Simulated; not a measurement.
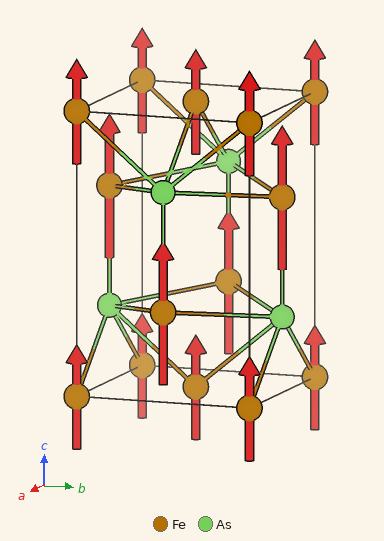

View slightly off an axis, drawn as a ball-and-stick model. The frame is the simulation cell; atoms at its boundary are shown with their periodic copies. Arrows are the site magnetic moments above 0.25 μB (those induced on non-metal atoms are left out); longer means larger, in their computed directions (spin part only); red points roughly along the largest moment (counted as +), blue roughly against it and purple across it.

This is the state reached for Fe₂As. Setup: DFT PBE, spin-orbit coupling, plane waves, PAW; E_cut = 420 eV, an 8×8×6 grid in reciprocal space, Gaussian smearing of 0.05 eV, spinor wavefunctions.

**Classify the order and state the moments.**

Ferromagnetic (within this cell). Site moments: 4 Fe +0.8 to +2.4 μB. The net spin moment of the whole cell is 6.5 μB.

The initial geometry was a structure as deposited in the Crystallography Open Database. It was relaxed at fixed volume with the program, DFT PBE, spin-orbit coupling, plane waves, PAW.

Cost: the PBE fixed-volume relaxation with spin-orbit coupling behind this (6 atoms in its input) needed 3.8 min of wall time on 4 threads of Arm Neoverse V2, with a peak memory of 1.7 GiB. The host was shared, and the program was a development build.
